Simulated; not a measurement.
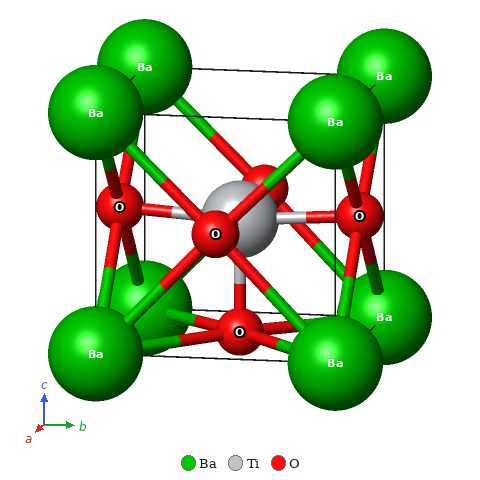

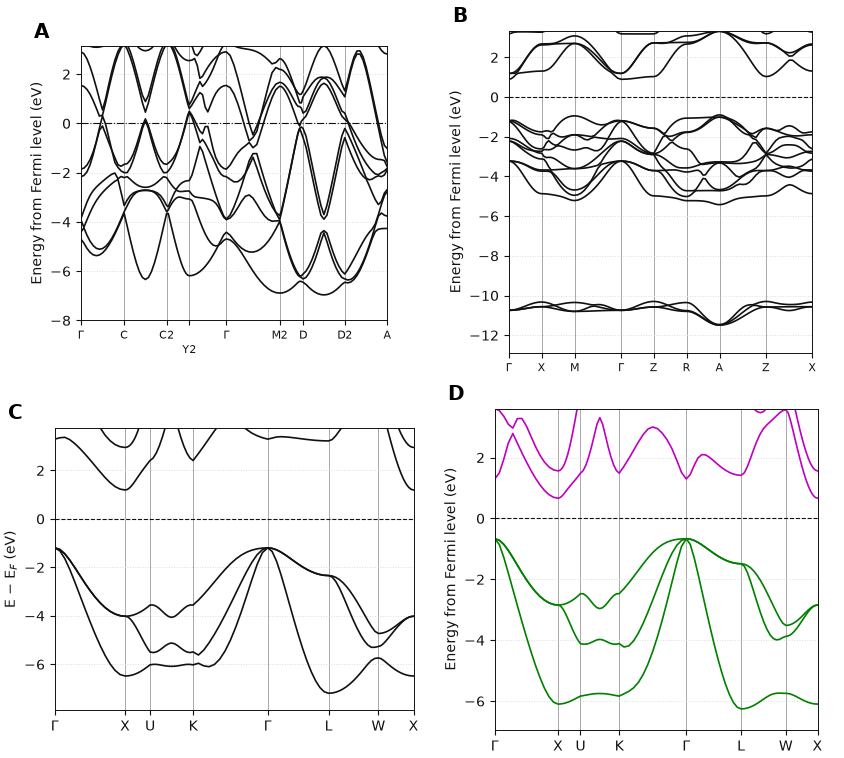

The first picture shows a structure, the second four computed band structures of different materials (energies from the Fermi level, put mid-gap where there is a gap). The structure was calculated with DFT, PBEsol, PAW with the program's default frozen-core files, scalar-relativistic, no spin polarisation.

Which plot belongs to the structure shown?

B. The structure is BaTiO₃, space group P4mm (No. 99), 5 atoms in the cell, and the calculation gives a gap of 1.8 eV. The others: A is Te, space group C2/m (No. 12), 3 atoms in the cell (LDA, metal); C is BeSe, space group F-43m, 2 atoms in the cell (LDA, gap 2.4 eV); D is AlAs, space group F-43m, 2 atoms in the cell (PBEsol, gap 1.3 eV).

Timing: 4 timed runs behind this (inputs of 2 to 5 atoms) took 18 to 50 s of wall time each, on 1 to 2 threads of various Arm Neoverse and Intel Xeon processors. The hosts were shared, so the times are rough. The program was a development build.
